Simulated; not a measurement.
# Two runs on TiAl

System: TiAl (2 atoms in the cell).
Method of the first run: DFT PBEsol, scalar-relativistic, plane waves, PAW, no spin polarisation.

The structure derives from a Materials Project entry. Text and figures count atoms from 1; the logs count them from 0 in places.

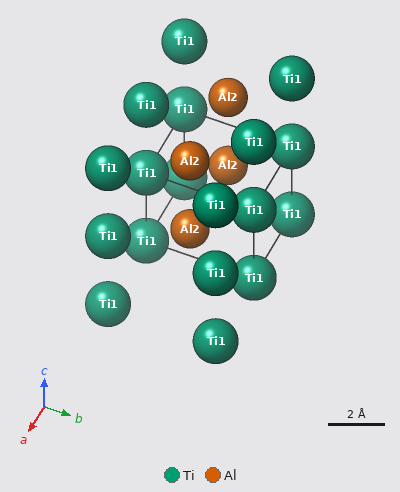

Fig. 1: The structure as given in the input (spheres-only view of the cell of the calculation, set on other vectors, repeated 2 × 1 × 2, seen at an oblique angle; atoms are numbered from 1 in the order of the input). An atom can appear more than once, as a periodic image.

## Input, the first run
```yaml
crystal:
  lattice:
    - [2.8672622327, 0.0, 0.0]
    - [-1.4336311163, 2.4831219328, 0.0]
    - [0.0, 0.0, 4.678083]
  atoms:
    - { symbol: Ti, position: [0.0, 0.0, 0.0] }
    - { symbol: Al, position: [0.3072755065, 0.7378579734, 0.5] }
basis:
  ecutwfc: 420
kpoints:
  mp_grid: { grid: [18, 18, 10] }
hamiltonian:
  xc: pbesol
scf:
  occupations: { method: gaussian, width: 0.15 }
output:
  forces: true
  stress: true
  eigenvalues: true
```

Command:
```bash
dft run input.yaml --threads 1 --pin off --max-ram 2560MiB --backend cpu --events-out ev --progress --plain --runs-dir out
```

Hardware: 1 thread of Intel Xeon @ 2.50GHz (Skylake/Cascade Lake), 189 GiB of memory available, shared host.

## Output, shortened to warnings, some set-up lines, iterations and results (the first run)
```
Basis set: ecut = 420 eV, 663 PW (Γ), exchange–correlation on 40×40×64 points (8 copies of the dense FFT grid, shifted against one another)
Symmetry: 2 space group operations
k-points: 984 of 3240 (time reversal used)
Initial density: superposition of atomic densities (neutral atoms: chi_scale 0, normalization atom), corrected by the library's trained network
[...]
SCF iter   1: F=—  HF=-2998.895006 eV  |F-HF|=—  |Δ(HF+E_count)|=         —  Δρ=9.52e-3  dr2=4.37e-2  ethr=1.77e-3  ⟨swp⟩=5.0  Hψ=59314  notcnv=0
SCF iter   2: F=—  HF=-2998.890055 eV  |F-HF|=—  |Δ(HF+E_count)|=   4.95e-3  Δρ=5.90e-3  dr2=2.05e-2  ethr=2.91e-4  ⟨swp⟩=1.0  Hψ=19680  notcnv=0
SCF iter   3: F=—  HF=-2998.886708 eV  |F-HF|=—  |Δ(HF+E_count)|=   3.35e-3  Δρ=1.10e-3  dr2=9.28e-4  ethr=1.37e-4  ⟨swp⟩=2.0  Hψ=13352  notcnv=0
SCF iter   4: F=—  HF=-2998.886468 eV  |F-HF|=—  |Δ(HF+E_count)|=   2.41e-4  Δρ=2.72e-4  dr2=1.15e-5  ethr=6.19e-6  ⟨swp⟩=2.2  Hψ=15821  notcnv=0
SCF iter   5: F=—  HF=-2998.886436 eV  |F-HF|=—  |Δ(HF+E_count)|=   3.15e-5  Δρ=3.50e-5  dr2=3.66e-7  ethr=7.64e-8  ⟨swp⟩=2.1  Hψ=17877  notcnv=0
SCF iter   6: F=-2998.886436 eV  HF=-2998.886436 eV  |F-HF|=7.53e-9  |Δ(HF+E_count)|=   4.58e-8  Δρ=6.61e-6  dr2=1.06e-8  ethr=6.67e-10  ⟨swp⟩=5.2  Hψ=49310  notcnv=0
SCF 1 converged in 6 iterations: F = -2998.886436 eV  dr2 = 1.06e-8
SCF converged after 6 iterations
Free energy (F): -2998.886436 eV
Harris-Foulkes:  -2998.886436 eV  (|F-HF|=7.53e-9)
Internal energy: -2998.858879 eV  (E = F + TS)
E sigma→0 (E₀):  -2998.872657 eV
Entropy (-TS):   -0.027557 eV (-13.779 meV/atom)
Fermi energy:    10.357290 eV
--- Per-component energies (eV) ---
  E_band       = -169.810982
  E_kinetic    = 295.289809
  E_local      = -1158.033215  (includes V_loc(G=0)·N_el)
  E_nonlocal   = 20.007513
  E_hartree    = 498.976276
  E_xc         = -136.217511
  E_vxc        = -150.799871  (∫ρ·V_xc dr)
  E_paw        = -1477.367050  (= ΣΔE_a)
  E_vpaw       = -174.224819  (= ΣTr[D̂ρ^β])
  E_aug_tail   = 0.000105  (compensation charges beyond the density's cutoff)
  E_ewald      = -1041.673329
  E_core_change = 0.158523  (= ΣΔE_core)
  E_smearing   = -0.027557  (= −TS)
  E_closure    = 0.000000  (closes the sum)
  Σ components = -2998.886436   (vs F -2998.886436, Δ=0.00e0)
--- Forces (eV/Å), atoms counted from 1 ---
  atom   1  Ti    -0.47856435     0.33143565     0.00000000
  atom   2  Al     0.47861446    -0.33146424     0.00000000
  max |Σ_I F_I| component: 5.01e-5 eV/Å
--- Stress (GPa, compression-positive) ---
       -0.018468      -2.143857       0.000000
       -2.143857      -4.846743       0.000000
        0.000000       0.000000      -1.868578
  P = ⅓ Tr σ = -2.2446 GPa (-22.446 kbar)
```

The second run used a changed input.

## The two runs side by side

```tsv
quantity	the first run	the second run
outcome	converged	converged
free energy per atom (eV)	−1499.4432	−1499.3975
energy per atom, smearing taken to zero (eV)	−1499.4363	−1499.3908
gap on the mesh (eV)	0.00	0.00
pressure (GPa)	−2.24	−1.47
largest force (eV/Å)	0.582	0.917
SCF iterations	6	6
irreducible k-points	984	984
plane waves at Γ	663	663
wall time (shared host)	65 s	68 s
```

Which change of the input explains these differences?

The change (lines with − go, lines with + come):
```diff
-    - { symbol: Al, position: [0.3072755065, 0.7378579734, 0.5] }
+    - { symbol: Al, position: [0.2942465931, 0.7734536268, 0.5] }
```

With the same functional and potentials, the second run lies 45.7 meV per atom higher. The pressure goes from −2.24 to −1.47 GPa. The largest force goes from 0.582 to 0.917 eV/Å. The number of SCF iterations is the same.

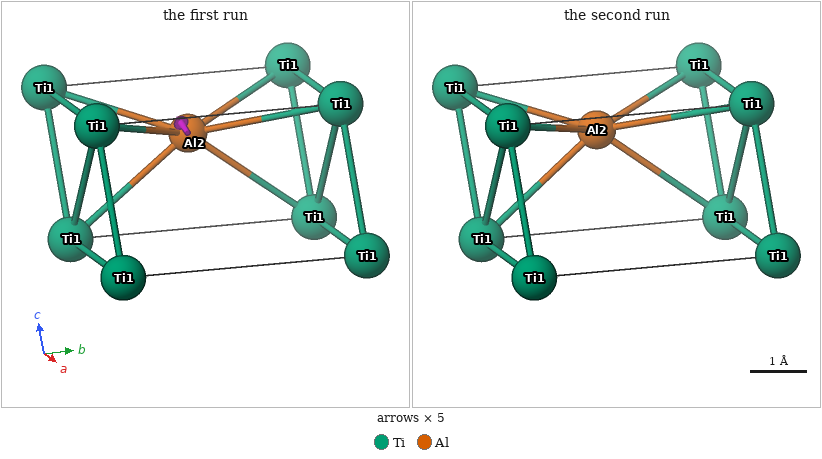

Fig. 2: The two input geometries at one scale (ball-and-stick view of the cell of the calculation, set on other vectors, seen slightly off an axis). The pink arrows on the first give the shifts of the atoms relative to the cell, magnified 5 times. The largest move is that of Al2, 0.13 Å. Ti stays in place. The cell stays as it was. Among the contacts that change: Ti1–Al2 2.976 → 3.038 Å.

## Output, shortened to warnings, some set-up lines, iterations and results (the second run)
```
Basis set: ecut = 420 eV, 663 PW (Γ), exchange–correlation on 40×40×64 points (8 copies of the dense FFT grid, shifted against one another)
Symmetry: 2 space group operations
k-points: 984 of 3240 (time reversal used)
Initial density: superposition of atomic densities (neutral atoms: chi_scale 0, normalization atom), corrected by the library's trained network
[...]
SCF iter   1: F=—  HF=-2998.804787 eV  |F-HF|=—  |Δ(HF+E_count)|=         —  Δρ=1.00e-2  dr2=5.16e-2  ethr=1.77e-3  ⟨swp⟩=5.0  Hψ=59316  notcnv=0
SCF iter   2: F=—  HF=-2998.799471 eV  |F-HF|=—  |Δ(HF+E_count)|=   5.32e-3  Δρ=6.41e-3  dr2=2.55e-2  ethr=3.44e-4  ⟨swp⟩=1.0  Hψ=19680  notcnv=0
SCF iter   3: F=—  HF=-2998.795372 eV  |F-HF|=—  |Δ(HF+E_count)|=   4.10e-3  Δρ=1.20e-3  dr2=1.08e-3  ethr=1.70e-4  ⟨swp⟩=2.0  Hψ=13326  notcnv=0
SCF iter   4: F=—  HF=-2998.795093 eV  |F-HF|=—  |Δ(HF+E_count)|=   2.78e-4  Δρ=3.04e-4  dr2=1.38e-5  ethr=7.22e-6  ⟨swp⟩=2.2  Hψ=15775  notcnv=0
SCF iter   5: F=—  HF=-2998.795065 eV  |F-HF|=—  |Δ(HF+E_count)|=   2.78e-5  Δρ=4.12e-5  dr2=4.68e-7  ethr=9.21e-8  ⟨swp⟩=2.5  Hψ=18586  notcnv=0
SCF iter   6: F=-2998.795065 eV  HF=-2998.795065 eV  |F-HF|=9.75e-9  |Δ(HF+E_count)|=   4.56e-8  Δρ=8.35e-6  dr2=1.35e-8  ethr=6.67e-10  ⟨swp⟩=5.3  Hψ=49929  notcnv=0
SCF 1 converged in 6 iterations: F = -2998.795065 eV  dr2 = 1.35e-8
SCF converged after 6 iterations
Free energy (F): -2998.795065 eV
Harris-Foulkes:  -2998.795065 eV  (|F-HF|=9.75e-9)
Internal energy: -2998.767958 eV  (E = F + TS)
E sigma→0 (E₀):  -2998.781512 eV
Entropy (-TS):   -0.027108 eV (-13.554 meV/atom)
Fermi energy:    10.352694 eV
--- Per-component energies (eV) ---
  E_band       = -169.712192
  E_kinetic    = 295.450354
  E_local      = -1159.011032  (includes V_loc(G=0)·N_el)
  E_nonlocal   = 20.148036
  E_hartree    = 499.426280
  E_xc         = -136.237837
  E_vxc        = -150.823505  (∫ρ·V_xc dr)
  E_paw        = -1477.436306  (= ΣΔE_a)
  E_vpaw       = -174.326355  (= ΣTr[D̂ρ^β])
  E_aug_tail   = 0.000105  (compensation charges beyond the density's cutoff)
  E_ewald      = -1041.266081
  E_core_change = 0.158523  (= ΣΔE_core)
  E_smearing   = -0.027108  (= −TS)
  E_closure    = 0.000000  (closes the sum)
  Σ components = -2998.795065   (vs F -2998.795065, Δ=0.00e0)
--- Forces (eV/Å), atoms counted from 1 ---
  atom   1  Ti    -0.78872774     0.46802710     0.00000000
  atom   2  Al     0.78879825    -0.46806514     0.00000000
  max |Σ_I F_I| component: 7.05e-5 eV/Å
--- Stress (GPa, compression-positive) ---
        0.894236      -2.844367       0.000000
       -2.844367      -6.023948       0.000000
        0.000000       0.000000       0.711162
  P = ⅓ Tr σ = -1.4728 GPa (-14.728 kbar)
```
